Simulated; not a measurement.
# Calculations on TiGa$_{3}$

## 1. Relaxation

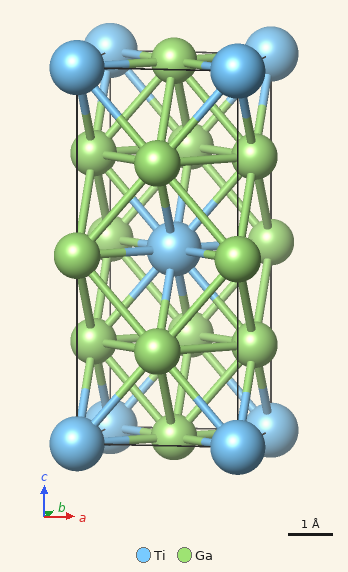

A crystal of TiGa3 (set up in I4/mmm), before the relaxation. A ball-and-stick model of the conventional cell (2 times the calculation's cell), seen slightly off an axis. Lengths and directions refer to the drawn axes.

Level of theory: DFT r2SCAN, scalar-relativistic, plane waves, PAW.

Input file:
```yaml
crystal:
  lattice:
    - [-1.8945, 1.8945, 4.367]
    - [1.8945, -1.8945, 4.367]
    - [1.8945, 1.8945, -4.367]
  atoms:
    - { symbol: Ti, position: [0.0, 0.0, 0.0] }
    - { symbol: Ga, position: [0.5, 0.5, 0.0] }
    - { symbol: Ga, position: [0.75, 0.25, 0.5] }
    - { symbol: Ga, position: [0.25, 0.75, 0.5] }
basis:
  ecutwfc: 500
kpoints:
  mp_grid: { grid: [16, 16, 16] }
hamiltonian:
  xc: r2scan
scf:
  occupations: { method: gaussian, width: 0.1 }
output:
  forces: true
  stress: true
  eigenvalues: true
relax:
  adjacent_minimum: "off"
  f_tol: 0.005
  max_steps: 80
  cell: { stress_tol: 0.05 }
```

Command:
```bash
dft run input.yaml --threads 1 --pin off --max-ram 2560MiB --backend cpu --events-out ev --progress --plain --runs-dir out
```

What does the optimiser find from here?

After 3 accepted moves (4 points after the start) the energy has fallen by 6.3 meV per cell of the calculation. All forces vanish by symmetry, so only the cell relaxes. Pressure: −1.68 GPa at the start and −0.01 GPa at the end. The SCF was repeated once at an unchanged geometry on a basis and grid sized afresh for the cell, which shifted the energy by 0.5 meV per cell of the calculation at most. No atom moves by more than 0.005 Å relative to the cell. Cell: a = b 3.789 → 3.761 Å (−0.7 %), c 8.734 → 8.732 Å (0.0 %). Volume −1.5 %. Among the contacts that change: Ti1–Ga2 2.679 → 2.660 Å, Ga3–Ga4 2.679 → 2.660 Å, Ga2–Ga3 2.891 → 2.882 Å, Ti1–Ga3 2.891 → 2.882 Å. The space group stays I4/mmm (No. 139).

History of the run:

```json
{"step": "0", "E − E(0), meV/atom": "0.00", "pressure, GPa": "-1.68", "volume, Å³/atom": "15.674", "note": ""}
{"step": "1", "E − E(0), meV/atom": "-1.62", "pressure, GPa": "0.49", "volume, Å³/atom": "15.377", "note": ""}
{"step": "2", "E − E(0), meV/atom": "-1.68", "pressure, GPa": "-0.03", "volume, Å³/atom": "15.449", "note": ""}
{"step": "3", "E − E(0), meV/atom": "-1.69", "pressure, GPa": "0.00", "volume, Å³/atom": "15.444", "note": ""}
{"step": "4", "E − E(0), meV/atom": "-1.57", "pressure, GPa": "-0.01", "volume, Å³/atom": "15.444", "note": "same geometry, new basis"}
```

## 2. A change

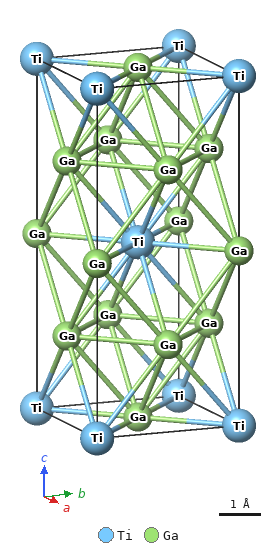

This is a crystal of TiGa$_{3}$ (set up in I4/mmm). A ball-and-stick model of the cell of the calculation, seen slightly off an axis.

The calculation used an electronic-structure code, DFT r2SCAN, scalar-relativistic, plane waves, PAW. (plane-wave cutoff 500 eV; k-point mesh 10 × 10 × 4; occupations gaussian; smearing width 0.1 eV; no spin polarisation)

Now this is done to it. Uniaxial strain along c, +2.0 %, is applied. The a and b axes and the atoms are relaxed.

Input file:
```yaml
crystal:
  lattice:
    - [3.7426199326, 0.0, 0.0]
    - [0.0, 3.7426199326, 0.0]
    - [0.0, 0.0, 8.9071301152]
  atoms:
    - { symbol: Ti, position: [0.0, 0.0, 0.0] }
    - { symbol: Ti, position: [0.5, 0.5, 0.5] }
    - { symbol: Ga, position: [0.5, 0.5, 0.0] }
    - { symbol: Ga, position: [0.0, 0.5, 0.25] }
    - { symbol: Ga, position: [0.5, 0.0, 0.25] }
    - { symbol: Ga, position: [0.0, 0.0, 0.5] }
    - { symbol: Ga, position: [0.5, 0.0, 0.75] }
    - { symbol: Ga, position: [0.0, 0.5, 0.75] }
basis:
  ecutwfc: 500
kpoints:
  mp_grid: { grid: [10, 10, 4] }
hamiltonian:
  xc: r2scan
scf:
  occupations: { method: gaussian, width: 0.1 }
output:
  forces: true
  stress: true
  eigenvalues: true
relax:
  adjacent_minimum: "off"
  f_tol: 0.008
  max_steps: 40
  cell: { stress_tol: 0.015, fix: [c, angles] }
```

Command:
```bash
dft run input.yaml --threads 1 --pin off --max-ram 2560MiB --backend cpu --events-out ev --progress --plain --runs-dir out
```

**What does the calculation give for the changed structure?**

The energy rises by 3.5 meV per atom. The pressure goes from 0.0 to −1.2 GPa. The principal stresses (compression positive) are −3.6 GPa along c and none across it. Cell: a = b 3.761 → 3.749 Å (−0.3 %), c 8.732 → 8.907 Å (+2.0 %). Volume +1.3 %. The atoms keep their places relative to the cell (all moves are under 0.005 Å). Near-neighbour distances before and after: Ga–Ti 2.882 → 2.911 Å, Ga–Ga 2.882 → 2.911 Å, Ga–Ga 2.660 → 2.651 Å, Ga–Ti 2.660 → 2.651 Å. The space group stays I4/mmm (No. 139).

The changed structure in the same view:

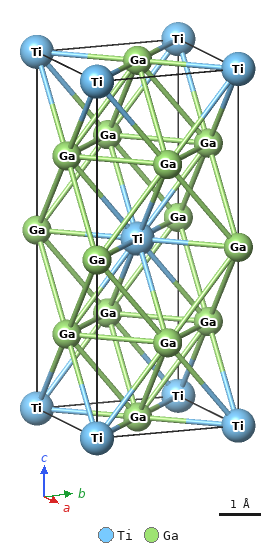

## 3. Series

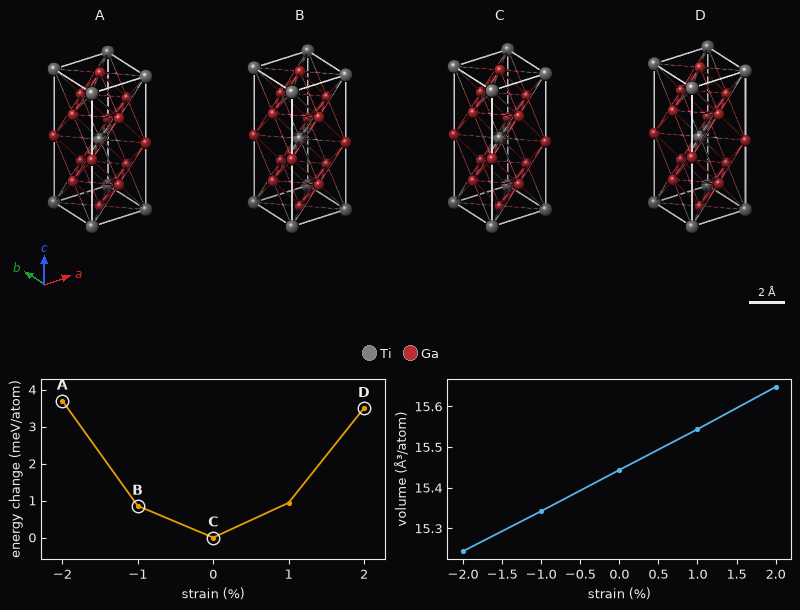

Members of a series of calculations on solid TiGa3 (set up in I4/mmm), marked on the first curve. Style: ball-and-stick. Shown: the cell of the calculation, from a free direction.

Computed with DFT r2SCAN, scalar-relativistic, plane waves, PAW. Settings: plane-wave cutoff 500 eV; k-point mesh 10 × 10 × 4; occupations gaussian; smearing width 0.1 eV; no spin polarisation.

Which kind of strain is it, and how does the structure respond?

Uniaxial strain along c; a, b and atoms relaxed. A (strain −2.0 %): energy change 3.7 meV/atom, volume 15.24 Å³ per atom. B (strain −1.0 %): energy change 0.9 meV/atom, volume 15.34 Å³ per atom. C (strain 0.0 %): energy change 0.0 meV/atom, volume 15.44 Å³ per atom. D (strain 2.0 %): energy change 3.5 meV/atom, volume 15.65 Å³ per atom. The rest compares A with D. Cell: a = b 3.775 → 3.749 Å (−0.7 %), c 8.558 → 8.907 Å (+4.1 %). Volume +2.7 %. Among the bonded contacts that change: Ga–Ti 2.853 → 2.911 Å, Ga–Ga 2.853 → 2.911 Å, Ga–Ga 2.669 → 2.651 Å.

Wall times, where recorded: r2SCAN single point (8 atoms), 30 s; r2SCAN cell relaxation (5 runs, 4 to 8 atoms), 3.2 to 3.8 min each. They ran on one thread of Intel Xeon 6975P-C (Granite Rapids) or Intel Xeon Platinum 8259CL (Skylake/Cascade Lake). The times give a sense of scale, and aren't a controlled comparison. The hosts were shared, so the times are rough. The program was a development build.
